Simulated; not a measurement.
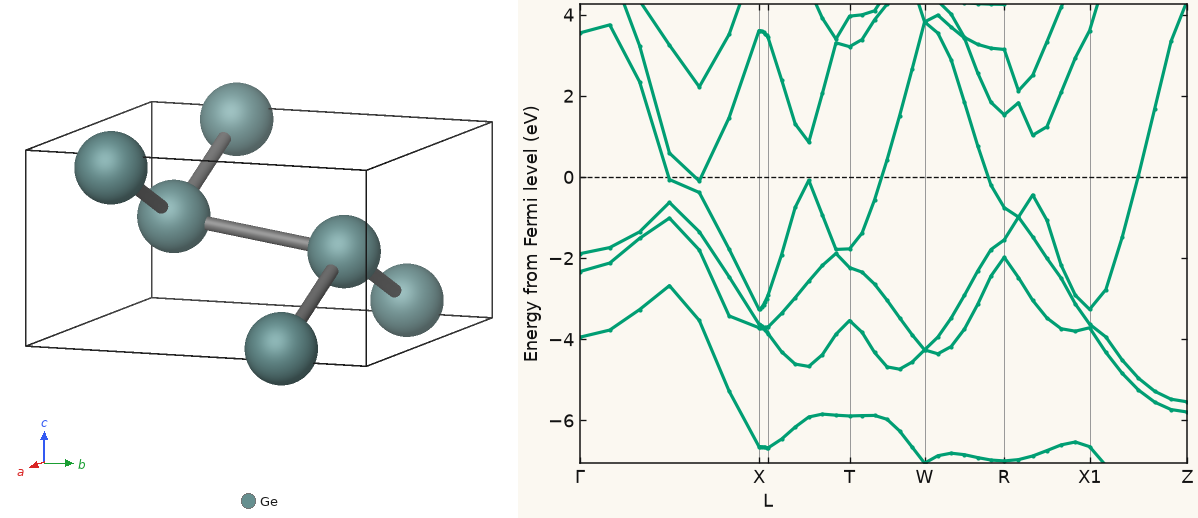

Band structure, beside the structure. Energies are counted from the Fermi level. The path runs straight from each named point to the next. The path has few k points, so lines between them are rough.

System: Ge, space group Imma, 2 atoms in the primitive cell.

Space group Imma (No. 74). a = 4.992 Å, b = 5.302 Å, c = 2.874 Å, α = 90.00°, β = 90.00°, γ = 90.00°
| atom | site | symmetry | x | y | z |
| --- | --- | --- | --- | --- | --- |
| Ge | 4e | mm2 | 0.0000 | 0.7500 | 0.0641 |

LDA, all-electron LAPW, no spin polarisation, no spin-orbit coupling, 11×11×11 k mesh, Fermi-Dirac smearing of 0.05 eV.

Q: Does this material conduct, going by its bands?

A: A metal: bands cross the Fermi level along this path.

Q: Which levels at X1 lie nearest to the Fermi level?

A: At X1 the nearest levels lie 3.27 eV below and 3.60 eV above the Fermi level.

The cell is at −4 GPa in this functional. This isn't the form of Ge at room conditions, which is diamond. Bands are joined in order of energy, so crossings between the computed points show as kinks or gaps. In reduced coordinates of the cell that was run, X is (0.323, 0.323, −0.323), L is (0.295, 0.352, −0.295), T is (0, 0.5, 0), W is (0.25, 0.25, 0.25), R is (0.5, 0, 0), X1 is (0.677, −0.323, 0.323) and Z is (0.5, −0.5, 0.5).

Time and hardware: a run of the LDA band structure behind this (2 atoms in its input) took 47 s on one thread of Arm Neoverse V1, with a peak memory of 0.56 GiB. Launch command: `dft run input.yaml --threads 1 --pin off --max-ram 3072MiB --backend cpu --events-out ev --progress --plain --runs-dir out`. The host was shared with other jobs. The program was a development build.
